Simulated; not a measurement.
# Two runs on Co

System: Co (2 atoms in the cell).
Method of the first run: Kohn-Sham DFT of a periodic cell, PBE, all-electron LAPW, scalar-relativistic, spin-polarised.

The structure derives from a Materials Project entry. Text and figures count atoms from 1; the logs count them from 0 in places.

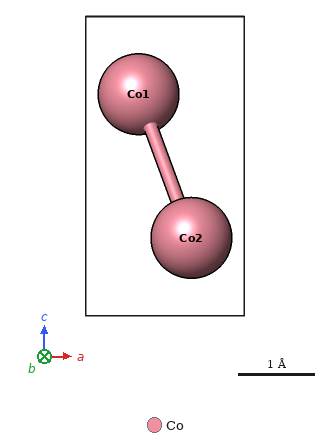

The structure (ball-and-stick view of the cell of the calculation, along the b axis; atoms are numbered from 1 in the order of the input). Near neighbours in the crystal (not all of them lie inside the picture): Co has 12 Co at 2.37 to 2.50 Å.

### Input, the first run
```yaml
crystal:
  lattice:
    - [2.4365880777, 0.0, 0.0]
    - [-1.2182940388, 2.1101471738, 0.0]
    - [0.0, 0.0, 3.9803419532]
  atoms:
    - { symbol: Co, position: [0.3333333333, 0.6666666667, 0.740139], spin: 2.0 }
    - { symbol: Co, position: [0.6666666667, 0.3333333333, 0.259861], spin: 2.0 }
kpoints:
  mp_grid: { grid: [12, 12, 7] }
scf:
  occupations: { method: fermi_dirac, width: 0.05 }
hamiltonian:
  xc: pbe
  pseudopotentials: { kind: all_electron, lapw: { basis_error: 0.0005 } }
magnetization:
  spin_polarized: true
output:
  forces: true
  stress: true
  eigenvalues: true
```

Launched with:
```bash
dft run input.yaml --threads 2 --pin off --max-ram 6144MiB --backend cpu --events-out ev --progress --plain --runs-dir out
```

Hardware: 2 threads of Intel Xeon (Granite Rapids), 32 GiB of memory available, shared host.

### Output, shortened to warnings, some set-up lines, iterations and results (the first run)
```
Basis set: ecut = 370.491363111761 eV, 313 PW (Γ), exchange–correlation at level 2
Symmetry: 12 space group operations
k-points: 112 of 1008
Initial density: superposition of atomic densities (chi_scale 0.1, normalization cell)
[...]
SCF iter   1: F=—  HF=-75834.951912 eV  |F-HF|=—  |Δ(HF+E_count)|=         —  Δρ=2.16e-2 (↑2.11e-2 ↓2.16e-2)  dr2=7.04e-2  dr2_m=7.59e-2  M=3.189 μB ∫|m|=3.303 μB  β_m=0.30  …
SCF iter   2: F=—  HF=-75835.012148 eV  |F-HF|=—  |Δ(HF+E_count)|=   6.02e-2  Δρ=1.57e-2 (↑1.48e-2 ↓1.57e-2)  dr2=4.64e-2  dr2_m=3.88e-2  M=3.175 μB ∫|m|=3.326 μB  β_m=0.47  …
SCF iter   3: F=—  HF=-75835.067024 eV  |F-HF|=—  |Δ(HF+E_count)|=   5.49e-2  Δρ=6.21e-3 (↑6.09e-3 ↓6.21e-3)  dr2=5.22e-3  dr2_m=5.83e-3  M=3.130 μB ∫|m|=3.357 μB  β_m=0.44  …
SCF iter   4: F=—  HF=-75835.077994 eV  |F-HF|=—  |Δ(HF+E_count)|=   1.10e-2  Δρ=2.26e-3 (↑1.75e-3 ↓2.26e-3)  dr2=4.79e-4  dr2_m=6.40e-4  M=3.127 μB ∫|m|=3.387 μB  β_m=0.56  …
SCF iter   5: F=—  HF=-75835.080743 eV  |F-HF|=—  |Δ(HF+E_count)|=         —  Δρ=1.06e-3 (↑8.00e-4 ↓1.06e-3)  dr2=1.04e-4  dr2_m=1.45e-4  M=3.127 μB ∫|m|=3.404 μB  β_m=0.78  …
SCF iter   6: F=—  HF=-75835.081862 eV  |F-HF|=—  |Δ(HF+E_count)|=   1.12e-3  Δρ=1.38e-4 (↑1.35e-4 ↓1.38e-4)  dr2=2.53e-5  dr2_m=1.52e-6  M=3.133 μB ∫|m|=3.431 μB  β_m=0.89  …
SCF iter   7: F=—  HF=-75835.081866 eV  |F-HF|=—  |Δ(HF+E_count)|=   4.25e-6  Δρ=1.33e-5 (↑9.32e-6 ↓1.33e-5)  dr2=1.75e-7  dr2_m=8.27e-9  M=3.133 μB ∫|m|=3.433 μB  β_m=0.87  …
SCF iter   8: F=—  HF=-75835.081866 eV  |F-HF|=—  |Δ(HF+E_count)|=   3.88e-8  Δρ=1.59e-6 (↑1.35e-6 ↓1.59e-6)  dr2=6.09e-10  dr2_m=2.31e-10  M=3.133 μB ∫|m|=3.433 μB  β_m=0.88 …
SCF iter   9: F=-75835.081866 eV  HF=-75835.081866 eV  |F-HF|=1.46e-11  |Δ(HF+E_count)|=  2.33e-10  Δρ=3.35e-7 (↑1.96e-7 ↓3.35e-7)  dr2=1.18e-11  dr2_m=1.01e-11  M=3.133 μB …
SCF 1 converged in 9 iterations: F = -75835.081866 eV  dr2 = 1.18e-11
SCF converged after 9 iterations
Magnetization: 3.1332 μB (18.5666 up, 15.4334 down)
Absolute magnetization: 3.4333 μB (∫|ρ↑−ρ↓|)
Spin contamination: 0.0486 ħ² per cell (⟨S²⟩ above its minimum at these occupations)
Per-site moments (μB) at R_I (Å): [(1.6243632886650943, 1.186746787019467), (1.6243632886650943, 1.186746787019467)]
Free energy (F): -75835.081866 eV
Harris-Foulkes:  -75835.081866 eV  (|F-HF|=1.46e-11)
Internal energy: -75835.066307 eV  (E = F + TS)
E sigma→0 (E₀):  -75835.074086 eV
Entropy (-TS):   -0.015559 eV (-7.780 meV/atom)
Fermi energy:    20.482471 eV
--- Per-component energies (eV) ---
  E_band       = -430.679700
  E_kinetic    = 76969.089667
  E_xc         = -3250.922494
  E_electrostatic = -149553.233480  (all electrons and nuclei)
  E_smearing   = -0.015559  (= −TS)
  E_closure    = 0.000000  (closes the sum)
  E_atoms      = -75818.578525  (free atoms, spherical and without spin; not in F)
  Σ components = -75835.081866   (vs F -75835.081866, Δ=0.00e0)
  Basis errors (estimates in eV, not in F): energy 1.3e-4 per atom: plane waves 1.1e-4 (5.5e-5 summed), levels above the bands 2.0e-91, relativity 6.9e-9, radial functions 2.0e-5, core shells 3.8e-9; eigenvalues (radial functions only) 5.5e-7; not estimated: angular momenta, meshes, grids; target …
--- Forces (eV/Å), atoms counted from 1 ---
  atom   1  Co     0.00000000     0.00000000     0.72319164
  atom   2  Co    -0.00000000    -0.00000000    -0.72319164
  max |Σ_I F_I| component: 4.63e-18 eV/Å
--- Stress (GPa, compression-positive) ---
       16.634725       0.000000       0.000000
        0.000000      16.634725       0.000000
        0.000000       0.000000      13.425894
  P = ⅓ Tr σ = 15.5651 GPa (155.651 kbar)
```

For the second run the input was changed thus:
```diff
-    - [2.4365880777, 0.0, 0.0]
-    - [-1.2182940388, 2.1101471738, 0.0]
-    - [0.0, 0.0, 3.9803419532]
+    - [2.4706706468, 0.0, 0.0]
+    - [-1.2353353234, 2.1396635445, 0.0]
+    - [0.0, 0.0, 4.0360182824]
```

How does the second run compare with the first run?

With the same functional and potentials, the second run lies 27.7 meV per atom lower. The net moment of the cell goes from 3.13 to 3.24 μB. The pressure goes from 15.57 to 5.15 GPa. The largest force goes from 0.723 to 0.559 eV/Å. The volume per atom goes from 10.23 to 10.67 Å³. The cell is scaled evenly with the atoms at fixed fractional positions, so −ΔP/Δ ln V estimates the bulk modulus midway between the two volumes: about 250 GPa. The number of SCF iterations is the same.

### Output, shortened to warnings, some set-up lines, iterations and results (the second run)
```
Basis set: ecut = 358.84206677698273 eV, 313 PW (Γ), exchange–correlation at level 2
Symmetry: 12 space group operations
k-points: 112 of 1008
Initial density: superposition of atomic densities (chi_scale 0.1, normalization cell)
[...]
SCF iter   1: F=—  HF=-75835.017705 eV  |F-HF|=—  |Δ(HF+E_count)|=         —  Δρ=1.88e-2 (↑1.79e-2 ↓1.88e-2)  dr2=6.84e-2  dr2_m=5.73e-2  M=3.277 μB ∫|m|=3.401 μB  β_m=0.30  …
SCF iter   2: F=—  HF=-75835.072549 eV  |F-HF|=—  |Δ(HF+E_count)|=   5.48e-2  Δρ=1.37e-2 (↑1.27e-2 ↓1.37e-2)  dr2=4.52e-2  dr2_m=2.96e-2  M=3.263 μB ∫|m|=3.427 μB  β_m=0.46  …
SCF iter   3: F=—  HF=-75835.120110 eV  |F-HF|=—  |Δ(HF+E_count)|=   4.76e-2  Δρ=5.60e-3 (↑5.16e-3 ↓5.60e-3)  dr2=4.37e-3  dr2_m=4.65e-3  M=3.233 μB ∫|m|=3.472 μB  β_m=0.43  …
SCF iter   4: F=—  HF=-75835.132087 eV  |F-HF|=—  |Δ(HF+E_count)|=   1.20e-2  Δρ=2.37e-3 (↑1.80e-3 ↓2.37e-3)  dr2=4.47e-4  dr2_m=7.40e-4  M=3.231 μB ∫|m|=3.504 μB  β_m=0.69  …
SCF iter   5: F=—  HF=-75835.136749 eV  |F-HF|=—  |Δ(HF+E_count)|=         —  Δρ=8.47e-4 (↑8.19e-4 ↓8.47e-4)  dr2=6.38e-4  dr2_m=9.20e-5  M=3.232 μB ∫|m|=3.531 μB  β_m=0.84  …
SCF iter   6: F=—  HF=-75835.137243 eV  |F-HF|=—  |Δ(HF+E_count)|=   4.94e-4  Δρ=1.61e-4 (↑1.47e-4 ↓1.61e-4)  dr2=4.61e-5  dr2_m=1.51e-6  M=3.236 μB ∫|m|=3.555 μB  β_m=0.89  …
SCF iter   7: F=—  HF=-75835.137236 eV  |F-HF|=—  |Δ(HF+E_count)|=   6.80e-6  Δρ=1.44e-5 (↑1.44e-5 ↓1.01e-5)  dr2=2.35e-7  dr2_m=1.16e-8  M=3.236 μB ∫|m|=3.557 μB  β_m=0.86  …
SCF iter   8: F=—  HF=-75835.137236 eV  |F-HF|=—  |Δ(HF+E_count)|=   1.05e-7  Δρ=1.76e-6 (↑1.76e-6 ↓1.76e-6)  dr2=2.75e-10  dr2_m=4.69e-10  M=3.236 μB ∫|m|=3.557 μB  β_m=0.82 …
SCF iter   9: F=-75835.137236 eV  HF=-75835.137236 eV  |F-HF|=4.37e-11  |Δ(HF+E_count)|=  2.33e-10  Δρ=4.27e-7 (↑2.69e-7 ↓4.27e-7)  dr2=5.17e-11  dr2_m=2.04e-11  M=3.236 μB …
SCF 1 converged in 9 iterations: F = -75835.137236 eV  dr2 = 5.17e-11
SCF converged after 9 iterations
Magnetization: 3.2359 μB (18.6180 up, 15.3820 down)
Absolute magnetization: 3.5570 μB (∫|ρ↑−ρ↓|)
Spin contamination: 0.0546 ħ² per cell (⟨S²⟩ above its minimum at these occupations)
Per-site moments (μB) at R_I (Å): [(1.678857809680963, 1.2033467941379212), (1.678857809680963, 1.2033467941379212)]
Free energy (F): -75835.137236 eV
Harris-Foulkes:  -75835.137236 eV  (|F-HF|=4.37e-11)
Internal energy: -75835.122212 eV  (E = F + TS)
E sigma→0 (E₀):  -75835.129724 eV
Entropy (-TS):   -0.015024 eV (-7.512 meV/atom)
Fermi energy:    19.498291 eV
--- Per-component energies (eV) ---
  E_band       = -462.321091
  E_kinetic    = 76965.304839
  E_xc         = -3250.090125
  E_electrostatic = -149550.336926  (all electrons and nuclei)
  E_smearing   = -0.015024  (= −TS)
  E_closure    = 0.000000  (closes the sum)
  E_atoms      = -75818.578525  (free atoms, spherical and without spin; not in F)
  Σ components = -75835.137236   (vs F -75835.137236, Δ=0.00e0)
  Basis errors (estimates in eV, not in F): energy 1.3e-4 per atom: plane waves 1.1e-4 (5.5e-5 summed), levels above the bands 2.9e-87, relativity 2.3e-8, radial functions 2.5e-5, core shells 2.4e-9; eigenvalues (radial functions only) 6.0e-7; not estimated: angular momenta, meshes, grids; target …
--- Forces (eV/Å), atoms counted from 1 ---
  atom   1  Co     0.00000000     0.00000000     0.55890889
  atom   2  Co    -0.00000000    -0.00000000    -0.55890889
  max |Σ_I F_I| component: 1.11e-16 eV/Å
--- Stress (GPa, compression-positive) ---
        6.159449       0.000000       0.000000
       -0.000000       6.159449      -0.000000
        0.000000       0.000000       3.126215
  P = ⅓ Tr σ = 5.1484 GPa (51.484 kbar)
```

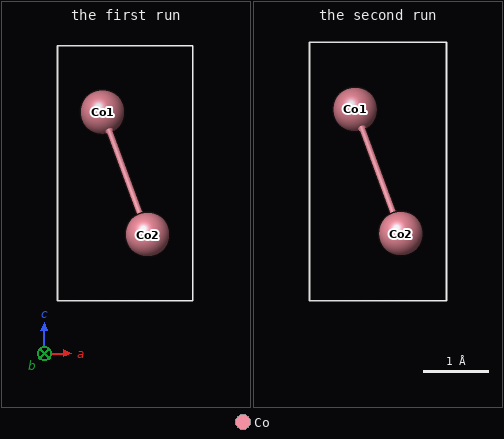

The two input geometries at one scale (ball-and-stick view of the cell of the calculation, along the b axis). The atoms keep their places relative to the cell (all moves are under 0.005 Å). Cell: a = b 2.437 → 2.471 Å (+1.4 %), c 3.980 → 4.036 Å (+1.4 %). Volume +4.3 %. Among the contacts that change: Co1–Co2 2.502 → 2.537 Å, Co1–Co1 2.437 → 2.471 Å.

### The two runs side by side

| quantity | the first run | the second run |
| --- | --- | --- |
| outcome | converged | converged |
| free energy per atom (eV) | −37917.5409 | −37917.5686 |
| energy per atom, smearing taken to zero (eV) | −37917.5370 | −37917.5649 |
| gap on the mesh (eV) | 0.00 | 0.00 |
| net moment of the cell (μB) | 3.13 | 3.24 |
| absolute moment of the cell (μB) | 3.43 | 3.56 |
| pressure (GPa) | 15.57 | 5.15 |
| volume per atom (Å³) | 10.23 | 10.67 |
| largest force (eV/Å) | 0.723 | 0.559 |
| SCF iterations | 9 | 9 |
| irreducible k-points | 112 | 112 |
| plane waves at Γ | 313 | 313 |
| wall time (shared host) | 19 s | 19 s |

For the first run: The cell is under a pressure of 15.6 GPa at this level, so it is not at its volume of zero pressure. For the second run: The cell is under a pressure of 5.1 GPa at this level, so it is not at its volume of zero pressure.
